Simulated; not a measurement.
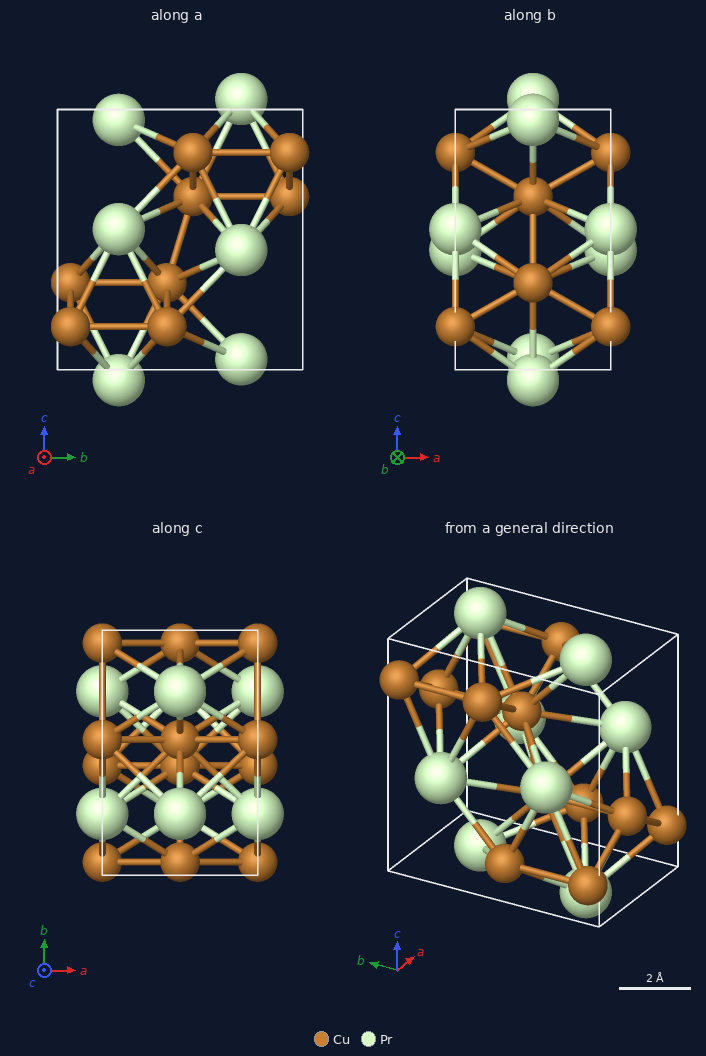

Shown here is a ball-and-stick view of the crystal, taken along the a axis, along the b axis, along the c axis and from a general direction. One conventional unit cell is framed, with atoms on its boundary repeated.

The lattice constants are a = 4.434 Å, b = 6.991 Å, c = 7.426 Å, α = 90.00°, β = 90.00°, γ = 90.00°.

Pairs joined by sticks: Cu–Cu up to 2.85 Å, Cu–Pr up to 3.39 Å (cut-off distances).

> What composition does the cell have?

PrCu₂. The cell holds 4 Pr, 8 Cu, counting shared atoms by their share.

> What is the Bravais lattice?

Body-centred orthorhombic.

> Name the space group.

Imma (No. 74), with Cu on 8h and Pr on 4e.

> Which atoms are bonded to Cu?

Each Cu has six Pr and four Cu (about 3.0 to 3.2 Å to Pr, 2.5 to 2.8 Å to Cu).

> Does the bonding give isolated units, chains, sheets or a framework?

The bonds build a three-dimensional framework.

The structure was taken from a structure listed in the Materials Project. Earlier steps of the study, as a rule a relaxation of our own, may have changed the cell and positions, so they can lie some per cent off the listed ones. An electronic-structure calculation with the program was run on it.

The PBE single point behind this (6 atoms in its input) took 18 s (wall time) on 4 threads of Arm Neoverse V1, with a peak memory of 0.88 GiB. Command: `dft run input.yaml --threads 4 --pin off --max-ram 7168MiB --backend cpu --events-out ev --progress --plain --runs-dir out`. The host was shared, so the time is rough. The program was a development build.
